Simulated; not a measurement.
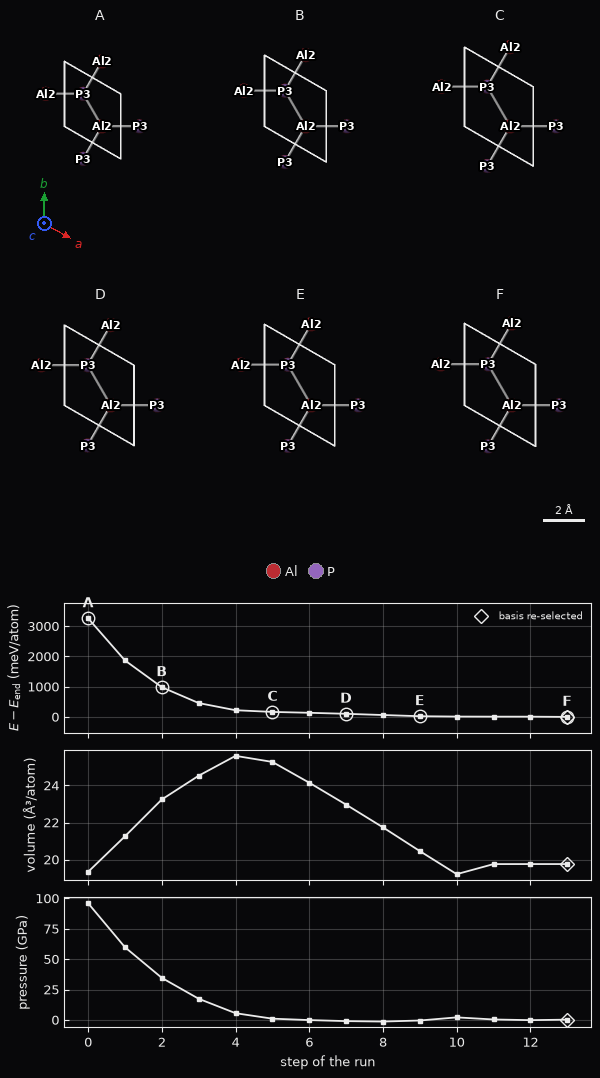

Frames of a relaxation of solid AlP (a generated structure, set up in P6_3/mmc) (coarse preliminary run), marked on the history of the run. Style: ball-and-stick. Shown: the cell of the calculation, along the c axis.

Case: B → Al, N → P on all its sites, cell and atoms relaxed.

Level of theory: DFT r2SCAN, scalar-relativistic, plane waves, PAW.

Input file:
```yaml
crystal:
  lattice:
    - [3.1910504967, 0.0, 0.0]
    - [-1.5955252483, 2.7635307949, 0.0]
    - [0.0, 0.0, 8.7711904575]
  atoms:
    - { symbol: Al, position: [0.3333333333, 0.6666666667, 0.25] }
    - { symbol: Al, position: [0.6666666667, 0.3333333333, 0.75] }
    - { symbol: P, position: [0.3333333333, 0.6666666667, 0.75] }
    - { symbol: P, position: [0.6666666667, 0.3333333333, 0.25] }
basis:
  ecutwfc: 500
kpoints:
  mp_grid: { grid: [6, 6, 2] }
hamiltonian:
  xc: r2scan
scf:
  occupations: { method: gaussian, width: 0.1 }
output:
  forces: true
  stress: true
  eigenvalues: true
relax:
  adjacent_minimum: "off"
  f_tol: 0.05
  max_steps: 60
  cell: { stress_tol: 0.5 }
```

Run as
```bash
dft run input.yaml --threads 1 --pin off --max-ram 2560MiB --backend cpu --events-out ev --progress --plain --runs-dir out
```

### Describe the path.

Over 12 accepted moves (13 points after the start) the energy falls by 3261 meV per atom. All forces vanish by symmetry, so only the cell relaxes. Pressure: 96.03 GPa at the start and 0.24 GPa at the end. The SCF was repeated once at an unchanged geometry on a basis and grid sized afresh for the cell, which shifted the energy by 7.7 meV per atom at most. The atoms keep their places relative to the cell (all moves are under 0.005 Å). The volume changes by +2.2 %, with a = b 3.191 → 4.030 Å (+26.3 %), c 8.771 → 5.620 Å (−35.9 %). Near-neighbour distances that change, for instance: Al1–P3 4.386 → 2.810 Å, Al1–P4 1.842 → 2.327 Å. The space group stays P6_3/mmc (No. 194). Cost: 99 s on 1 thread of Intel(R) Xeon(R) Processor @ 2.50GHz (Skylake/Cascade Lake), on a shared host, peak memory 0.51 GiB. Energy changes below include the shifts from bases selected anew. From step 0 to 2: volume +20.2 %, energy −2279 meV per atom. From step 2 to 5: volume +8.7 %, energy −817 meV per atom. From step 5 to 7: volume −9.1 %, energy −62.7 meV per atom. From step 7 to 9: volume −10.9 %, energy −79.5 meV per atom. From step 9 to 13: volume −3.4 %, energy −22.8 meV per atom.

Limits of the set-up: without a dispersion correction the spacing of layers or molecules that only dispersion holds together is unreliable.
